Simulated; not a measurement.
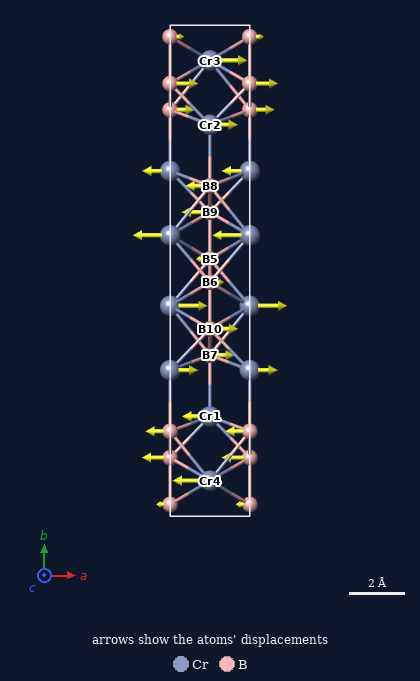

The lowest optical mode of a crystal of Cr2B3, space group Cmcm (No. 63), at the zone centre. Displacements are drawn as yellow arrows; their common scale and sign are arbitrary. The picture is a ball-and-stick view of the conventional cell (2 times the calculation's cell), seen along the c axis. Lengths and directions refer to the drawn axes.

Computed with DFT PBE, scalar-relativistic, plane waves, PAW.

Input
```yaml
crystal:
  lattice:
    - [1.471046239, -9.064566274, 0.0]
    - [1.471046239, 9.064566274, 0.0]
    - [0.0, 0.0, 2.9465992355]
  atoms:
    - { symbol: Cr, position: [0.2970755106, 0.7029244894, 0.25] }
    - { symbol: Cr, position: [0.7029244894, 0.2970755106, 0.75] }
    - { symbol: Cr, position: [0.5718657894, 0.4281342106, 0.25] }
    - { symbol: Cr, position: [0.4281342106, 0.5718657894, 0.75] }
    - { symbol: B, position: [0.9763398193, 0.0236601807, 0.25] }
    - { symbol: B, position: [0.0236601807, 0.9763398193, 0.75] }
    - { symbol: B, position: [0.1724361976, 0.8275638024, 0.25] }
    - { symbol: B, position: [0.8275638024, 0.1724361976, 0.75] }
    - { symbol: B, position: [0.8810859609, 0.1189140391, 0.25] }
    - { symbol: B, position: [0.1189140391, 0.8810859609, 0.75] }
basis:
  ecutwfc: 420
kpoints:
  mp_grid: { grid: [14, 14, 14] }
hamiltonian:
  xc: pbe
scf:
  occupations: { method: fermi_dirac, width: 0.15 }
output:
  eigenvalues: true
phonons:
  method: dfpt
  eigenvectors: true
```

Run as
```bash
dft run input.yaml --threads 4 --pin off --max-ram 8192MiB --backend cpu --events-out ev --progress --plain --runs-dir out
```

The frequencies depend somewhat on the k-mesh and the smearing.

Is this crystal at a minimum with respect to the drawn distortion?

Yes: this softest mode has a real frequency, and so have all others here. That speaks for this wave vector alone: the rest of the zone wasn't checked in this run. This is the B₁g mode at 156 cm⁻¹, the lowest optical level, Raman-active by symmetry. All motion is along a; atoms of one kind move against one another, with no net shift of any sublattice; the kinetic energy is shared as Cr 87 %, B 13 %.

The PBE phonon run behind this took 6.8 min of wall time on 4 threads of AMD EPYC 9R45 (Zen 5), with a peak memory of 5.6 GiB. The host was shared with other jobs. The program was a development build.
